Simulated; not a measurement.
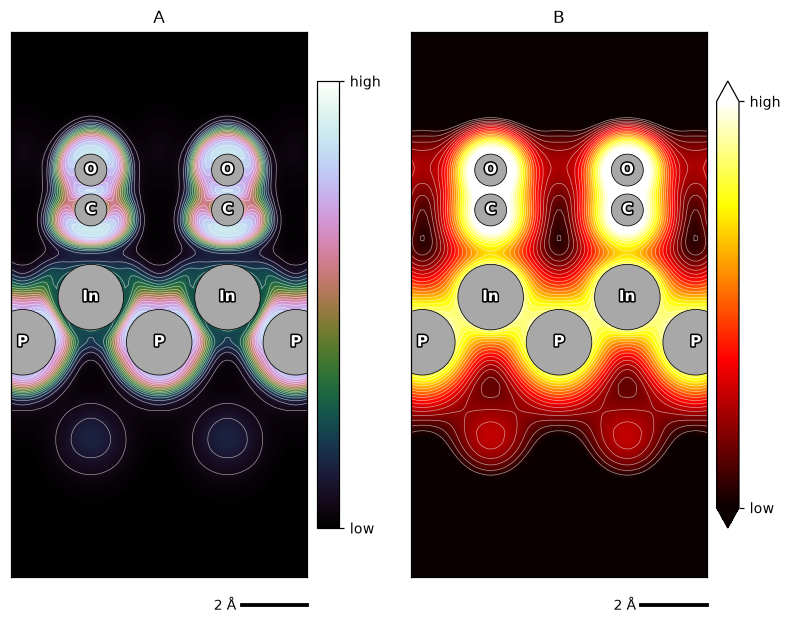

In3P3CO (slab): 2 fields on the (010) plane of the calculation cell, a cut from vacuum to vacuum, with unlabelled colour scales. Grey discs cover the atomic cores.

Relaxed with some atoms or directions held in place (force components of up to 0.8 eV/Å remain).

Level of theory: DFT PBEsol, scalar-relativistic, plane waves, PAW.

```xyz
8
Lattice="4.1565 0.0000 0.0000 0.0000 4.1565 0.0000 0.0000 0.0000 27.4977" Properties=species:S:1:pos:R:3 pbc="T T T"
P     0.0000    2.0783    8.5001
In    2.0783    2.0783    9.9696
P     2.0783    0.0000   11.4391
In    0.0000    0.0000   12.8131
P     0.0000    2.0783   14.6863
In    2.0783    2.0783   16.6477
C     0.0000    0.0000   15.4628
O     0.0000    0.0000   16.6754
```

**The panels show electron localisation function and valence pseudo-density in some order. Assign them.**

Panel A: electron localisation function. Panel B: valence pseudo-density. From the grid: C–O (1.21 Å): the density is about 3.4 e/Å³ at the midpoint; the ELF peaks at about 0.85 between the atoms (inside overlapping PAW spheres, so only a guide); a multiple bond. In–P (2.49 Å): ρ is about 0.49 e/Å³ halfway; the ELF peaks at about 0.90 in the valence shell of P, 0.8 Å from its nucleus, and is about 0.55 at the midpoint.

Run time: the PBEsol relaxation behind this (8 atoms in its input) needed 2.1 min (wall time) on 2 threads of Intel Xeon Platinum 8259CL (Skylake/Cascade Lake), with a peak memory of 0.82 GiB. Launch command: `dft run input.yaml --threads 2 --pin off --max-ram 5120MiB --backend cpu --events-out ev --progress --plain --runs-dir out`. The host was shared, and the program was a development build.
